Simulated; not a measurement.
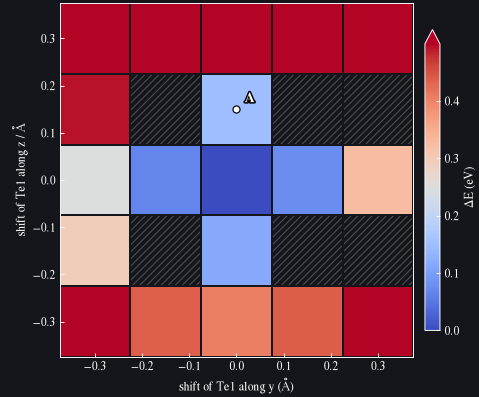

Te2Mo (P6_3/mmc, No. 194; 6 atoms in the cell). Atom Te1 is moved over a plane while all other atoms and the cell stay fixed (its periodic images move with it) (x along [1 0 0], y along [1 2 0], z along [0 0 1] of the conventional cell). Coordinates scanned: (1) shift of Te1 along y; (2) shift of Te1 along z. The scan uses a 5 × 5 grid. At 6 points there is no value. Points are written as (first, second). All energies are given in eV per cell relative to the lowest grid point. All numbers below come from DFT PBE, scalar-relativistic, plane waves, PAW. Settings: cutoff 420 eV, k-mesh 12×12×2 in the order of the run's cell vectors, gaussian smearing 0.05 eV, no spin polarisation.

In the figure: one coloured cell a grid point, one colour for all values above the top of the scale, hatched blanks where no value was computed, the point A.

> Is A at rest? If not, where is it pushed?

A, at (0.00 Å, 0.15 Å), is not a stationary point. The computed force is 2.1 eV/Å in the plane, pointing down in the picture (components 0.0 and −2.1 eV/Å).
